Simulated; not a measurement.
**Energy of Li$_{2}$TiO$_{3}$ along an even scaling of the cell**

System: Li$_{2}$TiO$_{3}$ (C2/c, 12 atoms in the cell).
Method: Kohn-Sham DFT of a periodic cell, PBE, built-in PAW, no spin polarisation.

The 6 runs differ only in the geometry, by an even scaling of the cell at fixed fractional positions. The structure derives from a Materials Project entry.

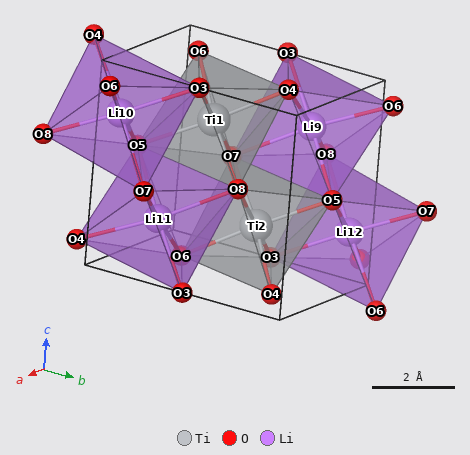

Figure 1. The structure of run 4 (polyhedral view of the cell of the calculation, seen slightly off an axis; polyhedra are completed across the faces of the cell; atoms are numbered from 1 in the order of the input).

**Input of run 4**
```yaml
crystal:
  lattice:
    - [2.5710433931, -4.28081733, 0.0]
    - [2.5710433931, 4.28081733, 0.0]
    - [-1.8802585557, 0.0, 4.6697643259]
  atoms:
    - { symbol: Ti, position: [0.5896021, 0.4103979, 0.75] }
    - { symbol: Ti, position: [0.4103979, 0.5896021, 0.25] }
    - { symbol: O, position: [0.0, 0.5, 0.0] }
    - { symbol: O, position: [0.64938459, 0.79833046, 0.01119288] }
    - { symbol: O, position: [0.5, 0.0, 0.5] }
    - { symbol: O, position: [0.35061541, 0.20166954, 0.98880712] }
    - { symbol: O, position: [0.20166954, 0.35061541, 0.48880712] }
    - { symbol: O, position: [0.79833046, 0.64938459, 0.51119288] }
    - { symbol: Li, position: [0.24372551, 0.75627449, 0.75] }
    - { symbol: Li, position: [0.91941185, 0.08058815, 0.75] }
    - { symbol: Li, position: [0.75627449, 0.24372551, 0.25] }
    - { symbol: Li, position: [0.08058815, 0.91941185, 0.25] }
hamiltonian:
  xc: pbe
  pseudopotentials: { kind: paw }
kpoints:
  mp_grid: { grid: [7, 7, 6] }
scf:
  occupations: { method: fermi_dirac, width: 0.05 }
output:
  forces: true
  stress: true
  eigenvalues: true
```

Command:
```bash
dft run input.yaml --threads 4 --pin off --max-ram 11264MiB --backend cpu --events-out ev --progress --plain --runs-dir out
```

Lattice vectors (Å) and fractional positions of run 4:
```
   2.571043   -4.280817    0.000000
   2.571043    4.280817    0.000000
  -1.880259    0.000000    4.669764
Ti  0.589602  0.410398  0.750000
Ti  0.410398  0.589602  0.250000
O  -0.000000  0.500000  0.000000
O   0.649385  0.798330  0.011193
O   0.500000 -0.000000  0.500000
O   0.350615  0.201670  0.988807
O   0.201670  0.350615  0.488807
O   0.798330  0.649385  0.511193
Li  0.243726  0.756274  0.750000
Li  0.919412  0.080588  0.750000
Li  0.756274  0.243726  0.250000
Li  0.080588  0.919412  0.250000
```

Run 2 differs from it as follows:
```diff
-    - [2.5710433931, -4.28081733, 0.0]
-    - [2.5710433931, 4.28081733, 0.0]
-    - [-1.8802585557, 0.0, 4.6697643259]
+    - [2.5362953039, -4.2229613549, 0.0]
+    - [2.5362953039, 4.2229613549, 0.0]
+    - [-1.8548465412, 0.0, 4.6066516659]
```

**Results, with one run withheld**

```tsv
run	volume per atom (Å³)	free energy per atom, from the lowest run given (meV)	pressure (GPa)	gap on the mesh (eV)
1	8.052	36.52	17.69	2.70
2	8.223	?	?	?
3	8.395	9.13	8.25	2.60
4	8.566	2.50	4.20	2.56
5	8.737	0.00	0.55	2.51
6	8.909	1.21	−2.75	2.47
```

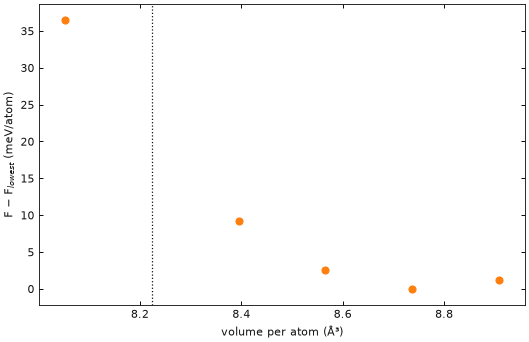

Figure 2. Free energy per atom of the runs given; the dotted line marks run 2.

Fit the runs given and predict run 2.

A cubic polynomial in V^(−2/3) (the Birch–Murnaghan form), fitted to the 5 runs given, misses them by at most 0.01 meV per atom. With x = V^(−2/3) − 0.23966 Å⁻², it reads F = 3.7619 + 1726.9 x + 1.9534e+05 x² + 5097 x³ (meV per atom). At run 2 it gives 20.35 meV per atom, and the run itself gives 20.30. The slope of the fit gives a pressure −dF/dV of 12.73 GPa there, and the run prints 12.73 GPa. The fit has its minimum at 8.765 Å³ per atom, where V d²F/dV² gives 176 GPa. Cell shape and fractional positions are held, so this is the stiffness under even scaling; the relaxed bulk modulus wasn't computed. The gap on the mesh goes, without turning, from 2.70 eV in run 1 to 2.47 eV in run 6; run 2 has 2.65 eV. These are gaps of this functional on this mesh, which can miss the band edges; they aren't the measured gap.

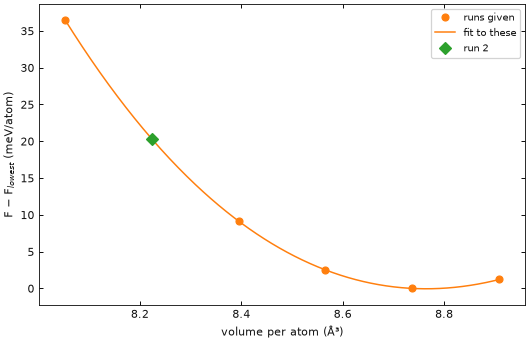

Figure 3. The fit and the withheld run.

**Output, shortened to warnings, some set-up lines, iterations and results (run 2)**
```
Basis set: ecut = 420 eV, 1939 PW (Γ), exchange–correlation on 72×72×72 points (8 copies of the dense FFT grid, shifted against one another)
Symmetry: 4 space group operations
k-points: 88 of 294
Initial density: superposition of atomic densities (neutral atoms: chi_scale 0, normalization atom), corrected by the library's trained network
[...]
SCF iter   1: F=—  HF=-9239.232836 eV  |F-HF|=—  |Δ(HF+E_count)|=         —  Δρ=2.41e-3  dr2=3.07e-3  ethr=1.77e-3  ⟨swp⟩=6.0  Hψ=17432  notcnv=0  defer=57
SCF iter   2: F=—  HF=-9239.232805 eV  |F-HF|=—  |Δ(HF+E_count)|=   3.13e-5  Δρ=1.21e-3  dr2=8.08e-4  ethr=4.26e-6  ⟨swp⟩=1.0  Hψ=4928  notcnv=0  defer=149
SCF iter   3: F=—  HF=-9239.233165 eV  |F-HF|=—  |Δ(HF+E_count)|=   3.60e-4  Δρ=1.71e-4  dr2=3.53e-5  ethr=1.12e-6  ⟨swp⟩=2.8  Hψ=7580  notcnv=0
SCF iter   4: F=—  HF=-9239.233160 eV  |F-HF|=—  |Δ(HF+E_count)|=   4.62e-6  Δρ=4.53e-5  dr2=2.24e-6  ethr=4.91e-8  ⟨swp⟩=2.0  Hψ=5269  notcnv=0
SCF iter   5: F=—  HF=-9239.233161 eV  |F-HF|=—  |Δ(HF+E_count)|=   2.41e-7  Δρ=1.06e-5  dr2=1.11e-7  ethr=3.11e-9  ⟨swp⟩=2.0  Hψ=6424  notcnv=0
SCF iter   6: F=-9239.233161 eV  HF=-9239.233161 eV  |F-HF|=3.89e-9  |Δ(HF+E_count)|=   2.09e-8  Δρ=3.66e-6  dr2=1.05e-8  ethr=1.39e-10  ⟨swp⟩=7.4  Hψ=14163  notcnv=0
SCF 1 converged in 6 iterations: F = -9239.233161 eV  dr2 = 1.05e-8
SCF converged after 6 iterations
Free energy (F): -9239.233161 eV
Harris-Foulkes:  -9239.233161 eV  (|F-HF|=3.89e-9)
Internal energy: -9239.233161 eV  (E = F + TS)
E sigma→0 (E₀):  -9239.233161 eV
Fermi energy:    9.122527 eV
--- Per-component energies (eV) ---
  E_band       = -670.981248
  E_kinetic    = 1705.850385
  E_local      = -4184.625390  (includes V_loc(G=0)·N_el)
  E_nonlocal   = 161.002338
  E_hartree    = 1563.647545
  E_xc         = -692.225161
  E_vxc        = -879.763384  (∫ρ·V_xc dr)
  E_paw        = -3124.452761  (= ΣΔE_a)
  E_vpaw       = -600.759068  (= ΣTr[D̂ρ^β])
  E_aug_tail   = 0.015310  (compensation charges beyond the density's cutoff)
  E_ewald      = -4668.445427
  E_smearing   = -0.000000  (= −TS)
  E_closure    = 0.000000  (closes the sum)
  Σ components = -9239.233161   (vs F -9239.233161, Δ=0.00e0)
--- Forces (eV/Å), atoms counted from 1 ---
  atom   1  Ti     0.00000000    -0.04593030    -0.00000000
  atom   2  Ti    -0.00000000     0.04593030     0.00000000
  atom   3  O      0.00000000     0.00000000    -0.00000000
  atom   4  O      0.51659224     0.28535203    -0.00632331
  atom   5  O     -0.00000000     0.00000000     0.00000000
  atom   6  O     -0.51659224    -0.28535203     0.00632331
  atom   7  O     -0.51659224     0.28535203     0.00632331
  atom   8  O      0.51659224    -0.28535203    -0.00632331
  atom   9  Li     0.00000000     0.01146272     0.00000000
  atom  10  Li    -0.00000000     0.00114738    -0.00000000
  atom  11  Li    -0.00000000    -0.01146272    -0.00000000
  atom  12  Li     0.00000000    -0.00114738     0.00000000
  max |Σ_I F_I| component: 1.11e-16 eV/Å
--- Stress (GPa, compression-positive) ---
       12.106624      -0.000000       0.181858
       -0.000000      12.994129       0.000000
        0.181861       0.000000      13.079172
  P = ⅓ Tr σ = 12.7266 GPa (127.266 kbar)
```

Cost: 6 timed runs behind this (PBE single point; inputs of 12 atoms) needed 5.9 to 6.9 s of wall time each (median 6.3 s), on 4 threads of AMD EPYC 7R43 (Zen 3). The hosts were shared with other jobs. The program was a development build.
